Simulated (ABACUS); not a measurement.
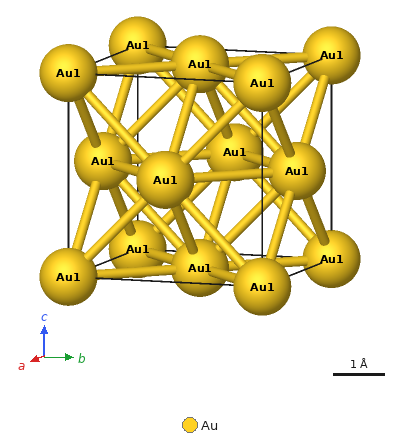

**Figure 1.** The structure as given in the input (ball-and-stick view of the cell 4 times as large as that of the calculation, set on its symmetry axes, seen slightly off an axis; atoms are numbered from 1 in the order of the input).

# Au: band-structure run (part 1 of 2)

The run: band-structure run of Au (Fm-3m, 1 atom in the cell). Method and program: Kohn-Sham DFT of a periodic cell, PBE, spin-orbit coupling, PseudoDojo NC FR 0.4 PBE standard, no spin polarisation (ABACUS 3.10.1).

The structure derives from an entry of the Crystallography Open Database. It belongs to a series of runs on one base structure; here: bands on the converged density.

The input
```
INPUT_PARAMETERS
suffix              Au
calculation         nscf
basis_type          lcao
pseudo_dir          ./
orbital_dir         ./
symmetry            -1
dft_functional      pbe
ecutwfc             100.0
pseudo_rcut         10
nspin               4
nbands              40
ks_solver           genelpa
smearing_method     fd
smearing_sigma      0.00367493
scf_thr             1e-07
scf_nmax            100
mixing_type         broyden
mixing_beta         0.4
noncolin            0
lspinorb            1
init_chg            file
out_band            1
```

File STRU
```
ATOMIC_SPECIES
Au 196.9666 Au.upf

NUMERICAL_ORBITAL
Au_confined-atom_7au_3s2p2d1f.orb

LATTICE_CONSTANT
1.8897261246

LATTICE_VECTORS
0.0000000000 2.0350000000 2.0350000000
2.0350000000 0.0000000000 2.0350000000
2.0350000000 2.0350000000 0.0000000000

ATOMIC_POSITIONS
Direct

Au
0.0
1
0.0000000000 0.0000000000 0.0000000000 1 1 1
```

File KPT
```
K_POINTS
12
Line
0.00000000 0.00000000 0.00000000 10 // G
0.50000000 0.00000000 0.50000000 10 // X
0.50000000 0.25000000 0.75000000 10 // W
0.37500000 0.37500000 0.75000000 10 // K
0.00000000 0.00000000 0.00000000 10 // G
0.50000000 0.50000000 0.50000000 10 // L
0.62500000 0.25000000 0.62500000 10 // U
0.50000000 0.25000000 0.75000000 10 // W
0.50000000 0.50000000 0.50000000 10 // L
0.37500000 0.37500000 0.75000000 1 // K
0.62500000 0.25000000 0.62500000 10 // U
0.50000000 0.00000000 0.50000000 1 // X
```

Hardware: 4 threads of Intel Xeon (Granite Rapids), 16 GiB of memory available, shared host.

Launch command:
```bash
OMP_NUM_THREADS=1 mpirun -np 4 abacus > log
```

Output
```
ABACUS v3.10.1

               Atomic-orbital Based Ab-initio Computation at UStc

 ------------------------------------------------------------------------------------

 READING GENERAL INFORMATION
                           global_out_dir = OUT.Au/
                           global_in_card = INPUT
                               pseudo_dir = ./
                              orbital_dir = ./
                                    DSIZE = 4
                                    GSIZE = 1

 READING UNITCELL INFORMATION
                                    ntype = 1
                  lattice constant (Bohr) = 1.88973
              lattice constant (Angstrom) = 1

 READING ATOM TYPE 1
                               atom label = Au
                      L=0, number of zeta = 3
                      L=1, number of zeta = 2
                      L=2, number of zeta = 2
                      L=3, number of zeta = 1
             number of atom for this type = 1
               magnetization of element 1 = [ 0, 0, 0 ]

                        TOTAL ATOM NUMBER = 1
DIRECT COORDINATES
    atom                   x                   y                   z     mag                  vx                  vy                  vz
taud_Au1            0.0000000000        0.0000000000        0.0000000000  0.0000        0.0000000000        0.0000000000        0.0000000000

                          Volume (Bohr^3) = 113.742
                             Volume (A^3) = 16.8548

 Lattice vectors: (Cartesian coordinate: in unit of a_0)
                   +0              +2.035              +2.035
               +2.035                  +0              +2.035
               +2.035              +2.035                  +0
 Reciprocal vectors: (Cartesian coordinate: in unit of 2 pi/a_0)
              -0.2457             +0.2457             +0.2457
              +0.2457             -0.2457             +0.2457
              +0.2457             +0.2457             -0.2457
 The esolver type has been set to : ksdft_lcao

                PAO radial cut off (Bohr) = 10

 Read in pseudopotential file is Au.upf
                     pseudopotential type = NC
          exchange-correlation functional = PBE
                 nonlocal core correction = 1
                        valence electrons = 19
                                     lmax = 3
                           number of zeta = 6
                     number of projectors = 12
                           L of projector = 0
                           L of projector = 0
                           L of projector = 1
                           L of projector = 1
                           L of projector = 1
                           L of projector = 1
                           L of projector = 2
                           L of projector = 2
                           L of projector = 2
                           L of projector = 2
                           L of projector = 3
                           L of projector = 3
     initial pseudo atomic orbital number = 20

 SETUP THE ELECTRONS NUMBER
            electron number of element Au = 19
      total electron number of element Au = 19
            AUTOSET number of electrons:  = 19
                           occupied bands = 19
                                   NLOCAL = 52
                                   NBANDS = 40
                                   NBANDS = 40
                                   NLOCAL = 52

%%%%%%%%%%%%%%%%%%%%%%%%%%%%%%%%%%%%%%%%%%%%%%%%%%%%%%%%%%%%%%%%%%%%%%%%%%%%%%%%%%%%%%%%%%%%%%%%%%%%%%%%%%
 Warning: the number of valence electrons in pseudopotential > 11 for Au: [Xe] 4f14 5d10 6s1
 Pseudopotentials with additional electrons can yield (more) accurate outcomes, but may be less efficient.
 If you're confident that your chosen pseudopotential is appropriate, you can safely ignore this warning.
%%%%%%%%%%%%%%%%%%%%%%%%%%%%%%%%%%%%%%%%%%%%%%%%%%%%%%%%%%%%%%%%%%%%%%%%%%%%%%%%%%%%%%%%%%%%%%%%%%%%%%%%%%

 SETUP THE PLANE WAVE BASIS
 energy cutoff for charge/potential (unit:Ry) = 400
            fft grid for charge/potential = [ 36, 36, 36 ]
                        fft grid division = [ 3, 3, 3 ]
        big fft grid for charge/potential = [ 12, 12, 12 ]
                                     nbxx = 432
                                     nrxx = 11664

 SETUP PLANE WAVES FOR CHARGE/POTENTIAL
                    number of plane waves = 15353
                         number of sticks = 817

 PARALLEL PW FOR CHARGE/POTENTIAL
     PROC   COLUMNS(POT)             PW
        1            205           3839
        2            204           3838
        3            204           3839
        4            204           3837
 --------------- sum -------------------
        4            817          15353
                            number of |g| = 201
                                  max |g| = 35.9797
                                  min |g| = 0.181106

----------- Double Check Mixing Parameters Begin ------------
mixing_type: broyden
mixing_beta: 0.4
mixing_gg0: 1
mixing_gg0_min: 0.1
mixing_beta_mag: 1.6
mixing_gg0_mag: 0
mixing_ndim: 8
----------- Double Check Mixing Parameters End ------------

 SETUP K-POINTS
                                    nspin = 4
                                   nkstot = 102
K-POINTS DIRECT COORDINATES
 KPOINTS    DIRECT_X    DIRECT_Y    DIRECT_Z  WEIGHT
       1  0.00000000  0.00000000  0.00000000  1.0000
       2  0.05000000  0.00000000  0.05000000  1.0000
       3  0.10000000  0.00000000  0.10000000  1.0000
       4  0.15000000  0.00000000  0.15000000  1.0000
       5  0.20000000  0.00000000  0.20000000  1.0000
       6  0.25000000  0.00000000  0.25000000  1.0000
       7  0.30000000  0.00000000  0.30000000  1.0000
       8  0.35000000  0.00000000  0.35000000  1.0000
       9  0.40000000  0.00000000  0.40000000  1.0000
      10  0.45000000  0.00000000  0.45000000  1.0000
      11  0.50000000  0.00000000  0.50000000  1.0000
      12  0.50000000  0.02500000  0.52500000  1.0000
      13  0.50000000  0.05000000  0.55000000  1.0000
      14  0.50000000  0.07500000  0.57500000  1.0000
      15  0.50000000  0.10000000  0.60000000  1.0000
      16  0.50000000  0.12500000  0.62500000  1.0000
      17  0.50000000  0.15000000  0.65000000  1.0000
      18  0.50000000  0.17500000  0.67500000  1.0000
      19  0.50000000  0.20000000  0.70000000  1.0000
      20  0.50000000  0.22500000  0.72500000  1.0000
      21  0.50000000  0.25000000  0.75000000  1.0000
      22  0.48750000  0.26250000  0.75000000  1.0000
      23  0.47500000  0.27500000  0.75000000  1.0000
      24  0.46250000  0.28750000  0.75000000  1.0000
      25  0.45000000  0.30000000  0.75000000  1.0000
      26  0.43750000  0.31250000  0.75000000  1.0000
      27  0.42500000  0.32500000  0.75000000  1.0000
      28  0.41250000  0.33750000  0.75000000  1.0000
      29  0.40000000  0.35000000  0.75000000  1.0000
      30  0.38750000  0.36250000  0.75000000  1.0000
[... 72 further k points ...]

           k-point number in this process = 102
       minimum distributed K point number = 102

[... K-POINTS CARTESIAN COORDINATES: 102 rows ...]

[... K-POINTS DIRECT COORDINATES: 102 rows ...]

 SETUP PLANE WAVES FOR WAVE FUNCTIONS
     energy cutoff for wavefunc (unit:Ry) = 100
              fft grid for wave functions = [ 36, 36, 36 ]
                    number of plane waves = 2445
                         number of sticks = 241

 PARALLEL PW FOR WAVE FUNCTIONS
     PROC   COLUMNS(POT)             PW
        1             60            611
        2             61            613
        3             60            611
        4             60            610
 --------------- sum -------------------
        4            241           2445

 SET NONLOCAL PSEUDOPOTENTIAL PROJECTORS
 max number of nonlocal projetors among all species is 12

 -------------------------------------------
 NONSELF-CONSISTENT
 -------------------------------------------

 SETUP SEARCHING RADIUS FOR PROGRAM TO SEARCH ADJACENT ATOMS
                  longest orb rcut (Bohr) = 7
   longest nonlocal projector rcut (Bohr) = 1.62
                     search radius (Bohr) = 17.2
              searching radius is (Bohr)) = 17.2
         searching radius unit is (Bohr)) = 1.89
                         PeriodicBoundary = 1
                        Radius(unit:lat0) = 9.12
                                   glayer = [ 5, 5, 5 ]
                             glayer_minus = [ 4, 4, 4 ]

Find the coordinate range of the input atom(unit:lat0).
                                  min_tau = [ -16.3, -16.3, -16.3 ]
                                  max_tau = [ 16.3, 16.3, 16.3 ]
                                BoxNumber = [ 9, 9, 9 ]

 SETUP EXTENDED REAL SPACE GRID FOR GRID INTEGRATION
                          real space grid = [ 36, 36, 36 ]
                 big cell numbers in grid = [ 12, 12, 12 ]
             meshcell numbers in big cell = [ 3, 3, 3 ]
                        extended fft grid = [ 19, 19, 19 ]
                dimension of extened grid = [ 51, 51, 51 ]
                            UnitCellTotal = 125
              Atom number in sub-FFT-grid = 1
    Local orbitals number in sub-FFT-grid = 52
                                ParaV.nnr = 62868
                                 init_chg = file
 try to read charge from file
 Read in the charge density: OUT.Au//Au-CHARGE-DENSITY.restart

 LCAO ALGORITHM --------------- ION=   1  ELEC=   1--------------------------------
[... levels at 102 k points of this process ...]

total magnetism (Bohr mag/cell)	-1.40602e-14	1.09125e-14	2.07331e-15
       absolute magnetism (Bohr mag/cell) = 3.31720e-14

 Density error is 0.00000000000
----------------------------------------------------------
     Energy           Rydberg                 eV
----------------------------------------------------------
 E_KohnSham     -295.0537984817      -4014.4128758942
 E_KS(sigma->0) -295.0537239700      -4014.4118621112
 E_Harris       -295.0537984817      -4014.4128758942
 E_band         -14.9835038710       -203.8610286510
 E_one_elec     -80.6830572256       -1097.7493103286
 E_Hartree      51.5160451988        700.9117531286
 E_xc           -50.6876611542       -689.6410099910
 E_Ewald        -215.1989762772      -2927.9322811372
 E_entropy(-TS) -0.0001490233        -0.0020275660
 E_descf        0.0000000000         0.0000000000
 E_exx          0.0000000000         0.0000000000
 E_Fermi        1.6885508785         22.9739133103
----------------------------------------------------------

 charge density convergence is achieved
 final etot is -4014.4128759 eV
 EFERMI = 22.973913310 eV
```
